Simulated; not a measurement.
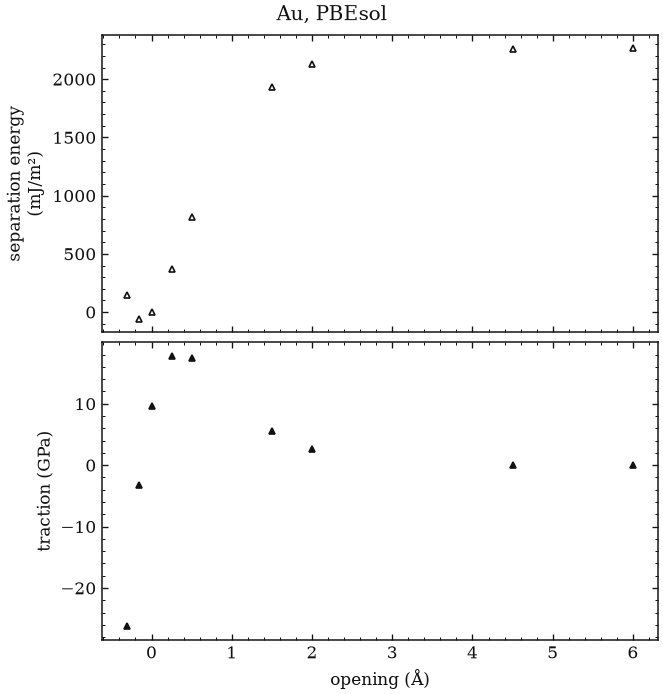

Plotted: separation energy and traction against opening for Au, space group Im-3m (No. 229).

Starting cell:
```
CELL_PARAMETERS angstrom
-1.65727 1.65727 -1.65727
-1.65727 -1.65727 1.65727
0.00000 6.62908 6.62908
ATOMIC_POSITIONS crystal
Au 0.00000 0.00000 0.87500
Au 0.50000 0.50000 0.12500
Au 0.00000 0.00000 0.37500
Au 0.50000 0.50000 0.62500
```

Method: rigid opening of a crystal across a plane by lengthening cell vector c along the normal, one cut a cell, unrelaxed, by plane-wave density functional theory with PAW datasets, free energies less that of the undisturbed cell; scalar-relativistic. Level: PBEsol, no spin polarisation.

wave cutoff 420 eV; k mesh 17×17×5; occupations Gaussian; smearing width 0.15 eV; k shift (0, 0, 0) (mesh steps); start as given; height of the cut 0 (fraction of cell vector c).

The points at opening 0.75 Å, 1.00 Å and 3.00 Å are left out of the plot. What values does the calculation give there?

```json
{"opening (Å)": "0.75", "separation energy (mJ/m²)": "1220.2", "traction (GPa)": "14.31"}
{"opening (Å)": "1.00", "separation energy (mJ/m²)": "1533.7", "traction (GPa)": "10.82"}
{"opening (Å)": "3.00", "separation energy (mJ/m²)": "2246.0", "traction (GPa)": "0.36"}
```

Limits of the calculation: reference crystal is not relaxed.

Timing: 12 of the runs behind this (PBEsol single point; inputs of 4 atoms) took 8.4 to 19 s of wall time each (median 10 s), on 2 threads of Intel Xeon 6975P-C (Granite Rapids). Launch command: `dft run input.yaml --threads 2 --pin off --max-ram 5120MiB --backend cpu --events-out ev --progress --plain --runs-dir out`. The hosts were shared with other jobs. The program was a development build.
